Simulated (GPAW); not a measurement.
# FePt (Tetraferroplatinum) (P4/mmm) in GPAW: single point with r2SCAN

Aim: the single point of FePt (Tetraferroplatinum) with r2SCAN.

Everything below comes from runs of GPAW 26.7.0. Logs are shortened: lines on timing, memory, paths and dates and some standing lists are left out, and cuts for length are marked. The log counts tension as positive stress, the text compression.

## (1) The crystal as given

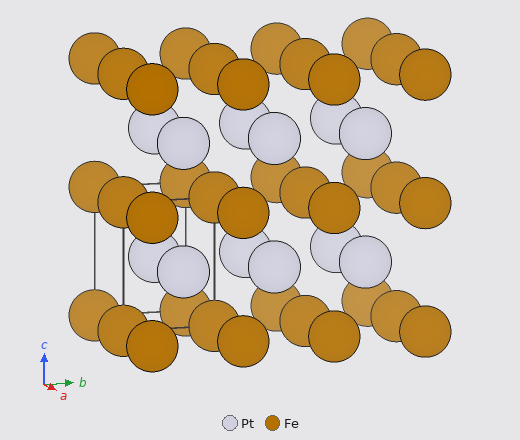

The structure, seen slightly off an axis (platinum light grey, iron orange).

## (2) Single point, r2SCAN, collinear spin, ferromagnetic start

The input, run.py:

```python
from ase.dft.bandgap import bandgap
from ase.io import read, write
from ase.units import GPa
from gpaw import GPAW, PW

atoms = read('FePt.cif')
atoms.set_initial_magnetic_moments([0.0, 4.0])

calc = GPAW(mode=PW(500),
            xc='MGGA_X_R2SCAN+MGGA_C_R2SCAN',
            kpts={'size': (8, 8, 6), 'gamma': True},
            occupations={'name': 'fermi-dirac', 'width': 0.05},
            nbands=24,
            maxiter=120,
            txt='gpaw.txt')
atoms.calc = calc
energy = atoms.get_potential_energy()
forces = atoms.get_forces()
stress = atoms.get_stress()
calc.write('gs.gpw')
write('result.traj', atoms)
print(f'Energy: {energy:.6f} eV')
print('Forces (eV/A):')
print(forces.round(4))
print('Stress (GPa):', (stress / GPa).round(3))
print('Moments:', calc.get_magnetic_moments().round(3))
print('Fermi level:', round(calc.get_fermi_level(), 4), 'eV')
print(f'Gap: {bandgap(calc)[0]:.4f} eV, direct: {bandgap(calc, direct=True)[0]:.4f} eV')
```

The input, FePt.cif:

```cif
data_FePt
_cell_length_a 2.72350000
_cell_length_b 2.72350000
_cell_length_c 3.72000000
_cell_angle_alpha 90.00000000
_cell_angle_beta 90.00000000
_cell_angle_gamma 90.00000000
_space_group_name_H-M_alt 'P4/mmm'
_space_group_name_Hall '-P 4 2'
_space_group_IT_number 123
loop_
_space_group_symop_operation_xyz
'x,y,z'
'-x,-y,-z'
'-y,x,z'
'y,-x,-z'
'-x,-y,z'
'x,y,-z'
'y,-x,z'
'-y,x,-z'
'x,-y,-z'
'-x,y,z'
'-y,-x,-z'
'y,x,z'
'-x,y,-z'
'x,-y,z'
'y,x,-z'
'-y,-x,z'
loop_
_atom_site_label
_atom_site_type_symbol
_atom_site_symmetry_multiplicity
_atom_site_Wyckoff_symbol
_atom_site_fract_x
_atom_site_fract_y
_atom_site_fract_z
_atom_site_occupancy
Pt1 Pt 1 d 0.5000000000 0.5000000000 0.5000000000 1
Fe1 Fe 1 a 0.0000000000 0.0000000000 0.0000000000 1
```

Potentials or basis: GPAW PAW data sets (gpaw-data 1.2.1), pw.

Run with:

```bash
$ OMP_NUM_THREADS=1 python run.py
```

gpaw.txt:

```text
__  _  _
 | _ |_)|_||  |
 |__||  | ||/\| - 26.7.0

Input parameters:
  mode=PW(ecut=500.0),
  kpts=MonkhorstPack(size=(8, 8, 6), gamma=True),
  maxiter=120,
  nbands=24,
  occupations=Occupations(name='fermi-dirac', width=0.05),
  xc=XC(name='MGGA_X_R2SCAN+MGGA_C_R2SCAN')

Diagonalizing LCAO Hamiltonian
Converting LCAO to pw mode
   .------.
  /|      |
 * |      |
 | |      |
 | | Pt   |
 | .------.
 |/      /
 Fe-----*

Atoms  # Å, Bohr magnetons
|   | symbol |        x |        y |        z |    initial magnetic moments |
|---|--------|----------|----------|----------|-----------------------------|
| 0 |     Pt | 1.361750 | 1.361750 | 1.860000 | ( 0.0000,  0.0000,  0.0000) |
| 1 |     Fe | 0.000000 | 0.000000 | 0.000000 | ( 0.0000,  0.0000,  4.0000) |

Unit cell  # Å
| periodic |        x |        y |        z |  lengths |    angles |
|----------|----------|----------|----------|----------|-----------|
|      yes | 2.723500 | 0.000000 | 0.000000 | 2.723500 | 90.000000 |
|      yes | 0.000000 | 2.723500 | 0.000000 | 2.723500 | 90.000000 |
|      yes | 0.000000 | 0.000000 | 3.720000 | 3.720000 | 90.000000 |

Number of symmetries: 16
Symmetry operations  # r_c * U_cc + t_c -> r_c
|    | kind |            matrix            |
|----|------|------------------------------|
|  0 |  E   |  1, 0, 0,  0, 1, 0,  0, 0, 1 |
|  1 |  σ   |  1, 0, 0,  0, 1, 0,  0, 0,-1 |
|  2 |  σ   |  1, 0, 0,  0,-1, 0,  0, 0, 1 |
|  3 |  C2  |  1, 0, 0,  0,-1, 0,  0, 0,-1 |
|  4 |  σ   |  0, 1, 0,  1, 0, 0,  0, 0, 1 |
|  5 |  C2  |  0, 1, 0,  1, 0, 0,  0, 0,-1 |
|  6 |  C4  |  0, 1, 0, -1, 0, 0,  0, 0, 1 |
|  7 |  S4  |  0, 1, 0, -1, 0, 0,  0, 0,-1 |
|  8 |  C4  |  0,-1, 0,  1, 0, 0,  0, 0, 1 |
|  9 |  S4  |  0,-1, 0,  1, 0, 0,  0, 0,-1 |
| 10 |  σ   |  0,-1, 0, -1, 0, 0,  0, 0, 1 |
| 11 |  C2  |  0,-1, 0, -1, 0, 0,  0, 0,-1 |
| 12 |  σ   | -1, 0, 0,  0, 1, 0,  0, 0, 1 |
| 13 |  C2  | -1, 0, 0,  0, 1, 0,  0, 0,-1 |
| 14 |  C2  | -1, 0, 0,  0,-1, 0,  0, 0, 1 |
| 15 |  i   | -1, 0, 0,  0,-1, 0,  0, 0,-1 |

BZ-sampling:
  Number of BZ points: 384
  Number of IBZ points: 60

  Monkhorst-Pack size: [8, 8, 6]
  Monkhorst-Pack shift: [0.0625, 0.0625, 0.08333333333333333]

K-points  # in reciprocal-cell coordinates
|     |                                coordinates |     weight |
|-----|--------------------------------------------|------------|
|   0 | (  0.00000000,   0.00000000,   0.00000000) | 0.00260417 |
|   1 | (  0.00000000,   0.00000000,   0.16666667) | 0.00520833 |
|   2 | (  0.00000000,   0.00000000,   0.33333333) | 0.00520833 |
|   3 | (  0.00000000,   0.00000000,   0.50000000) | 0.00260417 |
|   4 | (  0.12500000,   0.00000000,   0.00000000) | 0.01041667 |
|   5 | (  0.12500000,   0.00000000,   0.16666667) | 0.02083333 |
|   6 | (  0.12500000,   0.00000000,   0.33333333) | 0.02083333 |
|   7 | (  0.12500000,   0.00000000,   0.50000000) | 0.01041667 |
|   8 | (  0.12500000,   0.12500000,   0.00000000) | 0.01041667 |
|   9 | (  0.12500000,   0.12500000,   0.16666667) | 0.02083333 |
| ... |                                            |            |
|  59 | (  0.50000000,   0.50000000,   0.50000000) | 0.00260417 |

Plane wave coefficients: 724
Cutoff: 500.0 eV

Spin-components: 2 (collinear spins)
Bands:           24
Projectors:      12
Spin-degeneracy: 1
Datatype:        complex128

Parallelization:
  kpt:    1
  domain: 1
  band:   1

Density:
  Valence electrons: 24.0
  Components: 2
  Grid points: [15 15 20]
  Charge: 0.0  # |e|

Potential:
  Grid points: [15 15 20]

species:
  Pt:
    name:    Platinum
    Z:       78.0
    valence: 16
    core:    62
    charge:  0.0  # [|e|]
    compensation charges:
      type: gauss
      rc: 0.41  # [Å]
      lmax: 2
    cutoffs:
      filter: 2.26  # [Å]
      core: 2.26  # [Å]
    projectors
    | kind |    occ | energy [eV] | rcut [Å] |
    |------|--------|-------------|----------|
    |   6s |  1.000 |      -5.628 |    1.307 |
    |   5p |  6.000 |     -56.051 |    1.371 |
    |   6p |  0.000 |      -0.845 |    1.371 |
    |   5d |  9.000 |      -6.153 |    1.307 |
    |    s |        |      21.583 |    1.307 |
    |    d |        |      21.058 |    1.307 |

    Using partial waves for Pt as LCAO basis

  Fe:
    name:    Iron
    Z:       26.0
    valence: 8
    core:    18
    charge:  0.0  # [|e|]
    compensation charges:
      type: gauss
      rc: 0.33  # [Å]
      lmax: 2
    cutoffs:
      filter: 2.06  # [Å]
      core: 2.67  # [Å]
    projectors
    | kind |    occ | energy [eV] | rcut [Å] |
    |------|--------|-------------|----------|
    |   4s |  2.000 |      -5.291 |    1.164 |
    |   4p |  0.000 |      -1.326 |    1.058 |
    |   3d |  6.000 |      -7.505 |    1.058 |
    |    s |        |      21.920 |    1.164 |
    |    p |        |      25.885 |    1.058 |
    |    d |        |      19.706 |    1.058 |

    Using partial waves for Fe as LCAO basis

Reference energy: -534994.817367  # eV

eigensolver:
  PPCG
  Converge bands: occupied
  niter=2

density mixing:
  MSR1-Mixer
  Pratt-step length: 0.05
  Maximum mixing coefficient: 0.75
  Old densities: 10
  SVD Regularization: 0.005
  Good broyden scale: 1.0
  Trust region scale: 1.0
  Backstep threshold: 4.0
  History deletion threshold: 6.0
  Fourier metric: weight=20.0, sigma=0.015

occupation numbers:
  Fermi-Dirac:
    width: 0.0500  # eV

poisson solver:
  ecut: 4000.0  # eV

xc functional:
  name: MGGA_X_R2SCAN+MGGA_C_R2SCAN with 2 nearest neighbor stencil

convergence criteria:
- Maximum [total energy] change in last 3 cyles: 0.0005 eV / valence electron
- Maximum integral of absolute [dens]ity change: 0.0001 electrons / valence electron
- Maximum integral of absolute [eigenst]ate change: 4e-08 eV^2 / valence electron
maximum number of iterations: 120

SCF iterations
|iter     | |      energy | eigst |  dens |  magmom |
|---------|-|-------------|-------|-------|---------|
|iter:   1| |  -40.667721 | +0.20 |       |  +4.0039|
|iter:   2| |  -37.133683 | -1.25 | -0.86 |  +3.9691|
|iter:   3| |  -36.964237 | -2.39 | -1.01 |  +3.8782|
|iter:   4| |  -36.975636 | -2.28 | -1.21 |  +3.7455|
|iter:   5| |  -37.009121 | -3.25 | -1.52 |  +3.6884|
|iter:   6| |  -37.056280 | -2.83 | -1.66 |  +3.5503|
|iter:   7| |  -37.062261 | -3.81 | -2.15 |  +3.4989|
|iter:   8| |  -37.063312c| -4.61 | -2.57 |  +3.4794|
|iter:   9| |  -37.063423c| -5.63 | -3.27 |  +3.4793|
|iter:  10| |  -37.063461c| -6.34 | -3.68 |  +3.4810|
|iter:  11| |  -37.063476c| -6.99 | -4.15c|  +3.4817|
|iter:  12| |  -37.063488c| -7.12 | -4.42c|  +3.4821|
|iter:  13| |  -37.063488c| -7.97c| -5.06c|  +3.4821|

Converged in 13 steps
Energy contributions relative to reference atoms: (reference = -534994.817367)

Energy contributions:
  Kinetic:          16.587729
  Coulomb:         -15.498517
  Zero:             -0.461835
  External:          0.000000
  Xc:              -37.685360
  Entropy:          -0.011010
  Spinorbit:         0.000000
  ----------------------------
  Free energy:     -37.068993
  Extrapolated:    -37.063488

dipole moment: (-6.620332, -6.620332, -9.042641)  # |e|*Ang

Total magnetic moment: (0.000000, 0.000000, 3.482084)

Local magnetic moments
|        x |        y |        z |
|----------|----------|----------|
| 0.000000 | 0.000000 | 0.353996 |  # Pt   0
| 0.000000 | 0.000000 | 3.180567 |  # Fe   1

Fermi level: 10.981
Eigenvalues  # (at kpt = [0.000, 0.000, 0.000])
| band index |      eig [eV] | occ [0-1] |      eig [eV] | occ [0-1] |
|------------|---------------|-----------|---------------|-----------|
|          0 |       -43.575 |     1.000 |       -43.181 |     1.000 |
|        ... |               |           |               |           |
|          4 |         4.052 |     1.000 |         4.866 |     1.000 |
|          5 |         4.362 |     1.000 |         4.933 |     1.000 |
|          6 |         6.821 |     1.000 |         8.472 |     1.000 |
|          7 |         6.821 |     1.000 |         8.472 |     1.000 |
|          8 |         7.253 |     1.000 |        10.073 |     1.000 |
|          9 |         7.921 |     1.000 |        10.182 |     1.000 |
[... 8 lines left out ...]
|         18 |        29.226 |     0.000 |        28.843 |     0.000 |
|         19 |        30.054 |     0.000 |        30.925 |     0.000 |
|        ... |               |           |               |           |
|         23 |        34.525 |     0.000 |        35.159 |     0.000 |

No gap
No difference between direct/indirect transitions

Forces  # eV/Ang
|        x |        y |       z |
|----------|----------|---------|
| -0.00000 | -0.00000 | 0.00000 |  # Pt   0
| -0.00000 | -0.00000 | 0.00000 |  # Fe   1

Stress tensor  # eV/Ang^3
|         x |         y |         z |
|-----------|-----------|-----------|
| -0.011895 |  0.000000 |  0.000000 |
|  0.000000 | -0.011895 |  0.000000 |
|  0.000000 |  0.000000 | -0.018416 |

# Writing to gs.gpw (mode='')
```

stdout:

```text
Energy: -37.063488 eV
Forces (eV/A):
[[-0. -0.  0.]
 [-0. -0.  0.]]
Stress (GPa): [-1.906 -1.906 -2.951  0.     0.     0.   ]
Moments: [0.354 3.181]
Fermi level: 10.981 eV
Gap: 0.0000 eV, direct: 0.0000 eV
```

Run time: 2 min. Hardware: 1 thread of Arm Neoverse V1, shared host; peak memory 0.35 GiB.

Results:

| Property | Result |
| --- | --- |
| Free energy | -37.0690 eV |
| Pressure | 2.3 GPa |
| Band gap on the k mesh | none (metal or under the smearing width) |
| Net moment | 3.48 μB per cell |
| Site moments | Pt +0.35; Fe +3.18 μB |

Caveat: the cutoff is short for stress and forces, so pressures can be off by a GPa or more; the PAW data sets were made with another functional, which shifts forces and pressure a little.
